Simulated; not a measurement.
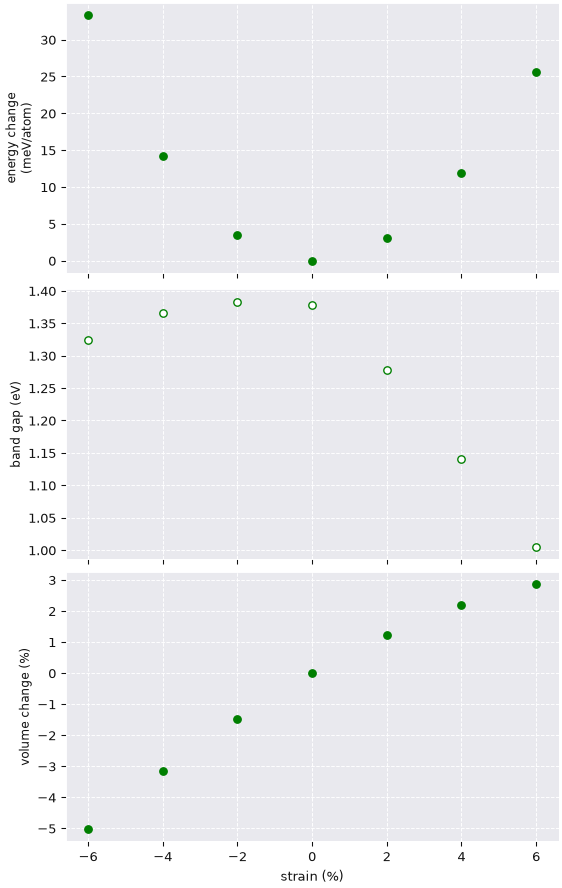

The plot gives the computed energy change, band gap and volume change against strain for MgCdTe₂, space group P-4m2 (No. 115).

Cell as given: a = 4.649 Å, b = 4.649 Å, c = 6.538 Å, α = 90.00°, β = 90.00°, γ = 90.00°; 4 atoms.

Method: energy, stress and cell of a relaxed crystal along a series of strains, atoms and what the cell freedom names relaxed within the symmetry; plane waves with PAW datasets, Γ-centred k mesh; energies extrapolated to zero smearing. Level: PBE, no spin polarisation.

wave cutoff 420 eV; k mesh 6×6×4; occupations Gaussian; smearing width 0.02 eV; strain kind biaxial in the ab plane; cell freedom length and tilt of c free.

Tabulate the plotted points.

```json
{"strain (%)": "-6", "energy change (meV/atom)": "33.27", "band gap (eV)": "1.324", "volume change (%)": "-5.03"}
{"strain (%)": "-4", "energy change (meV/atom)": "14.20", "band gap (eV)": "1.366", "volume change (%)": "-3.17"}
{"strain (%)": "-2", "energy change (meV/atom)": "3.42", "band gap (eV)": "1.383", "volume change (%)": "-1.49"}
{"strain (%)": "0", "energy change (meV/atom)": "0.00", "band gap (eV)": "1.378", "volume change (%)": "0.00"}
{"strain (%)": "2", "energy change (meV/atom)": "3.08", "band gap (eV)": "1.277", "volume change (%)": "1.21"}
{"strain (%)": "4", "energy change (meV/atom)": "11.87", "band gap (eV)": "1.140", "volume change (%)": "2.20"}
{"strain (%)": "6", "energy change (meV/atom)": "25.66", "band gap (eV)": "1.005", "volume change (%)": "2.86"}
```

Wall-clock times with 4 atoms in the input: PBE single point, 13 s; PBE cell relaxation (6 runs), 69 s to 1.8 min each. They ran on one thread of Arm Neoverse V2. Launch command: `dft run input.yaml --threads 1 --pin off --max-ram 2560MiB --backend cpu --events-out ev --progress --plain --runs-dir out`. Each time covers all that its run computed. The hosts were shared, so the times are rough. The program was a development build.
